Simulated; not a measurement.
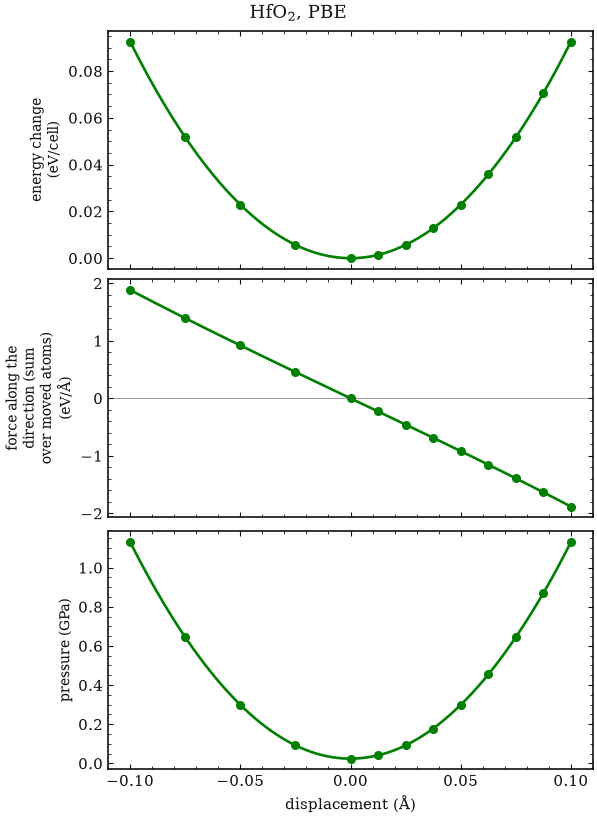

The plot gives the computed energy change, force along the direction (sum over moved atoms) and pressure against displacement for HfO₂, space group P4_2/nmc (No. 137).

The given structure:
```
CELL_PARAMETERS angstrom
3.60430 0.00000 0.00000
0.00000 3.60430 0.00000
0.00000 0.00000 5.26397
ATOMIC_POSITIONS crystal
Hf 0.50000 0.50000 0.50000
Hf 0.00000 0.00000 0.00000
O 0.00000 0.50000 0.69325
O 0.50000 0.00000 0.80675
O 0.50000 0.00000 0.30675
O 0.00000 0.50000 0.19325
```

Calculation: all atoms of one element of a crystal moved along a line, all else fixed, by plane-wave density functional theory with PAW datasets, free energies less that of the undisturbed cell, pressure positive in compression; scalar-relativistic. Level: PBE, no spin polarisation.

- wave cutoff: 420 eV
- k mesh: 6×6×4
- occupations: Gaussian
- smearing width: 0.05 eV
- k shift: (0, 0, 0) (mesh steps)
- start: relaxed
- moved element: O
- direction: (0, −0.7448, 0.6673) (Cartesian unit vector)

The points at displacement −0.075, −0.025, 0.05 and 0.1 follow from computed ones by symmetry.

> Is the given structure stable along this path?

Yes: the energy rises on both sides of the starting structure, which is therefore a minimum along this path.

> How does the force along the direction (sum over moved atoms) vary with displacement?

It falls from 1.88 eV/Å at displacement −0.1000 Å to −1.88 eV/Å at 0.1000 Å, and changes sign near 0.000 Å.

The computed values:

```json
{"displacement (Å)": "-0.1000", "energy change (eV/cell)": "0.0926", "force along the direction (sum over moved atoms) (eV/Å)": "1.88", "pressure (GPa)": "1.131"}
{"displacement (Å)": "-0.0750", "energy change (eV/cell)": "0.0517", "force along the direction (sum over moved atoms) (eV/Å)": "1.39", "pressure (GPa)": "0.645"}
{"displacement (Å)": "-0.0500", "energy change (eV/cell)": "0.0229", "force along the direction (sum over moved atoms) (eV/Å)": "0.92", "pressure (GPa)": "0.299"}
{"displacement (Å)": "-0.0250", "energy change (eV/cell)": "0.0057", "force along the direction (sum over moved atoms) (eV/Å)": "0.46", "pressure (GPa)": "0.092"}
{"displacement (Å)": "0.0000", "energy change (eV/cell)": "0.0000", "force along the direction (sum over moved atoms) (eV/Å)": "0.00", "pressure (GPa)": "0.024"}
{"displacement (Å)": "0.0125", "energy change (eV/cell)": "0.0014", "force along the direction (sum over moved atoms) (eV/Å)": "-0.23", "pressure (GPa)": "0.041"}
{"displacement (Å)": "0.0250", "energy change (eV/cell)": "0.0057", "force along the direction (sum over moved atoms) (eV/Å)": "-0.46", "pressure (GPa)": "0.092"}
{"displacement (Å)": "0.0375", "energy change (eV/cell)": "0.0128", "force along the direction (sum over moved atoms) (eV/Å)": "-0.69", "pressure (GPa)": "0.178"}
{"displacement (Å)": "0.0500", "energy change (eV/cell)": "0.0229", "force along the direction (sum over moved atoms) (eV/Å)": "-0.92", "pressure (GPa)": "0.299"}
{"displacement (Å)": "0.0625", "energy change (eV/cell)": "0.0358", "force along the direction (sum over moved atoms) (eV/Å)": "-1.15", "pressure (GPa)": "0.454"}
{"displacement (Å)": "0.0750", "energy change (eV/cell)": "0.0517", "force along the direction (sum over moved atoms) (eV/Å)": "-1.39", "pressure (GPa)": "0.645"}
{"displacement (Å)": "0.0875", "energy change (eV/cell)": "0.0706", "force along the direction (sum over moved atoms) (eV/Å)": "-1.63", "pressure (GPa)": "0.870"}
{"displacement (Å)": "0.1000", "energy change (eV/cell)": "0.0926", "force along the direction (sum over moved atoms) (eV/Å)": "-1.88", "pressure (GPa)": "1.131"}
```

Run times: 8 of the runs behind this (PBE single point; inputs of 6 atoms) took 4.3 to 13 s of wall time each (median 13 s), on one thread of Arm Neoverse V2. Launch command: `dft run input.yaml --threads 1 --pin off --max-ram 2560MiB --backend cpu --events-out ev --progress --plain --runs-dir out`. The hosts were shared, and the program was a development build.
